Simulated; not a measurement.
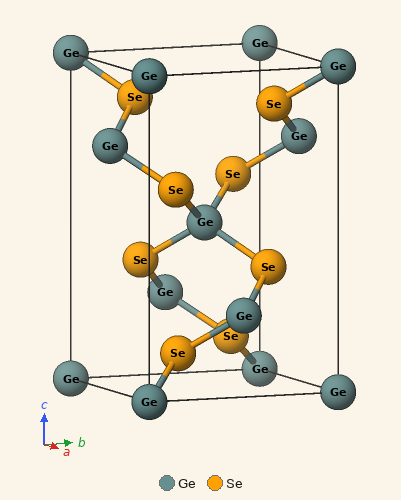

View slightly off an axis, drawn as a ball-and-stick model. The conventional unit cell is drawn as a box.

### What is the chemical formula?

GeSe2. The cell holds 4 Ge, 8 Se, counting shared atoms by their share.

### What lattice type does the structure have?

Body-centred tetragonal.

### Identify the space group.

I-42d (No. 122), with Ge on 4a and Se on 8d.

### What kind of network do the bonds form?

The bonds build a three-dimensional framework.

The structure was taken from a structure listed in the Materials Project. Earlier steps of the study may have refined or changed the cell and positions. The program was used for an electronic-structure calculation on it.
